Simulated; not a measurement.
Sr$_{2}$Bi$_{2}$Se$_{3}$O$_{2}$

Space group C2/m. The cell comes from a database of computed structures, not from a measurement.

The calculation's input:

```
crystal:
  lattice:
    - [0.0, -4.136429, 0.0]
    - [-6.8818759644, -2.0682145, 0.0]
    - [-1.4720601877, -2.0682145, -8.078612]
  atoms:
    - { symbol: Sr, position: [0.107243, 0.681646, 0.103868] }
    - { symbol: Sr, position: [0.892757, 0.318354, 0.896132] }
    - { symbol: Bi, position: [0.309349, 0.74418, 0.637122] }
    - { symbol: Bi, position: [0.690651, 0.25582, 0.362878] }
    - { symbol: Se, position: [0.0, 0.5, 0.5] }
    - { symbol: Se, position: [0.3704375, 0.042255, 0.21687] }
    - { symbol: Se, position: [0.6295625, 0.957745, 0.78313] }
    - { symbol: O, position: [0.6872725, 0.479092, 0.146363] }
    - { symbol: O, position: [0.3127275, 0.520908, 0.853637] }
basis:
  ecutwfc: 420
  fft_grid_basis: typed
kpoints:
  mp_grid: { grid: [6, 6, 6] }
hamiltonian:
  xc: pbe
  pseudopotentials: { kind: paw }
scf:
  occupations: { method: gaussian, width: 0.05 }
output:
  forces: true
  stress: true
  eigenvalues: true
  bader: true
  write_density: true
  volumetric_format: npy
  elf: true
```

Command:

```sh
dft run input.yaml --threads 2 --pin off --max-ram 4096MiB --backend cpu --events-out ev --progress --plain --runs-dir out
```

The picture shows the conventional cell (a = 13.76 Å, b = 4.14 Å, c = 9.72 Å, α = 90.00°, β = 123.81°, γ = 90.00°).

All numbers below come from DFT PBE, scalar-relativistic, plane waves, PAW.

What will a map of ρ − Σ ρ(atoms) show?

Answer. Bi–O (2.13 Å): Δρ is +0.015 e/Å³ at the midpoint (close to a masked core, so read it with care).
- O–Sr (2.48 Å): Δρ is +0.03 e/Å³ at the midpoint (close to a masked core, so read it with care).
- Bi–Se (2.92 Å): Δρ is +0.04 e/Å³ at the midpoint.
- Se–Sr (3.27 Å): Δρ is +0.013 e/Å³ at the midpoint, so little or no bond charge builds up halfway.
- Over the whole cell, outside the masked cores, the largest gain lies at the edge of the masked core of O, and the largest loss lies at the edge of the masked core of Bi.
- The rearranged charge, half the integral of |Δρ|, is about 0.26 e an atom.
- Bader charges: Sr +1.55, Bi +1.26, Se −1.01 and O −1.29 e.

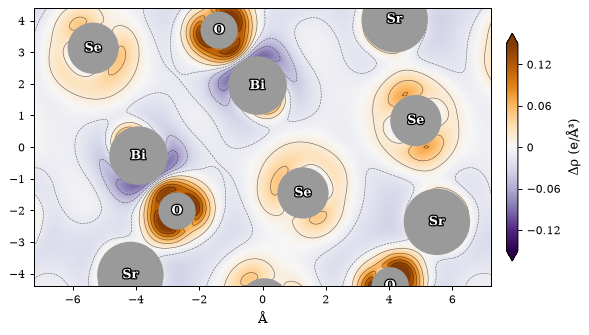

Computed deformation density: a map on the (010) plane of the conventional cell, with grey discs over the atomic cores.

Cores are masked to 1.0 Å (Sr), 0.9 Å (Bi), 0.8 Å (Se) and 0.6 Å (O).

Core electrons are frozen (PAW), so the fields are smoothed inside the atomic spheres.

Run time: the run behind this (9 atoms in its input) took 2.2 min on 2 threads of Arm Neoverse N1, with a peak memory of 0.97 GiB. The host was shared, and the program was a development build.
